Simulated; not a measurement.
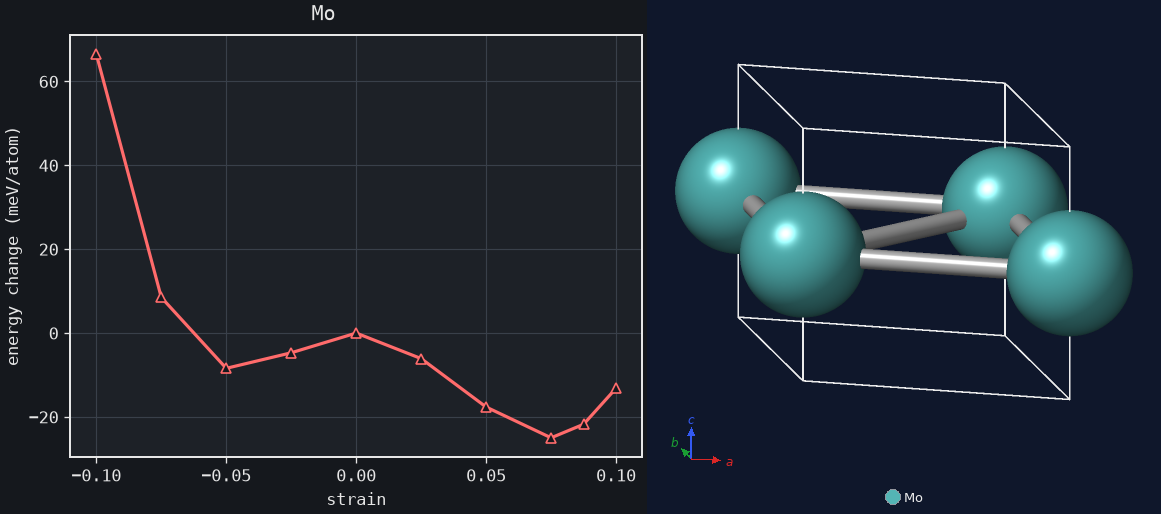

The plot gives the computed energy change against strain for Mo, space group P6/mmm (No. 191). The cell is drawn beside the plot.

Structure:
```
CELL_PARAMETERS angstrom
2.73551 0.00000 0.00000
-1.36776 2.36902 0.00000
0.00000 0.00000 2.55518
ATOMIC_POSITIONS crystal
Mo 0.00000 0.00000 0.50000
```

Calculation: homogeneous strain of a crystal along one Voigt pattern with engineering shear, fractional coordinates fixed, by plane-wave density functional theory with PAW datasets, free energies less that of the undisturbed cell, pressure positive in compression; scalar-relativistic. Level: PBEsol, no spin polarisation.

| setting | value |
| --- | --- |
| wave cutoff | 420 eV |
| k mesh | 18×18×18 |
| occupations | Gaussian |
| smearing width | 0.15 eV |
| k shift | (0, 0, 0) (mesh steps) |
| start | as given |
| strain pattern | (1, -1, 0, 0, 0, 0) (xx yy zz yz xz xy with engineering shear) |

From this curve and the settings, what does the calculation give for the tensile stress summed over the strain pattern and pressure at the same points?

The tensile stress summed over the strain pattern goes from −30.1 GPa at strain −0.1000 to 8.0 GPa at 0.1000, not monotonically, and changes sign near −0.046, 0.000 and 0.074. The pressure goes from 3.089 GPa at strain −0.1000 to 0.716 GPa at 0.1000, not monotonically, with a low of −3.743 GPa at 0.0000, and changes sign near −0.076 and 0.091.

| strain | tensile stress summed over the strain pattern (GPa) | pressure (GPa) |
| --- | --- | --- |
| −0.1000 | −30.1 | 3.089 |
| −0.0750 | −13.1 | −0.162 |
| −0.0500 | −0.5 | −2.209 |
| −0.0250 | 2.3 | −3.383 |
| 0.0000 | 0.0 | −3.743 |
| 0.0250 | −3.7 | −3.440 |
| 0.0500 | −4.9 | −2.532 |
| 0.0750 | 0.2 | −1.227 |
| 0.0875 | 4.2 | −0.333 |
| 0.1000 | 8.0 | 0.716 |

Limits of the calculation: reference crystal is not relaxed.

Run times: 10 of the runs behind this (PBEsol single point) took 1.4 to 24 s of wall time each (median 17 s), on one thread of AMD EPYC 9R45 (Zen 5) or Intel Xeon Platinum 8259CL (Skylake/Cascade Lake). Launch command: `dft run input.yaml --threads 1 --pin off --max-ram 2560MiB --backend cpu --events-out ev --progress --plain --runs-dir out`. The hosts were shared, and the program was a development build.
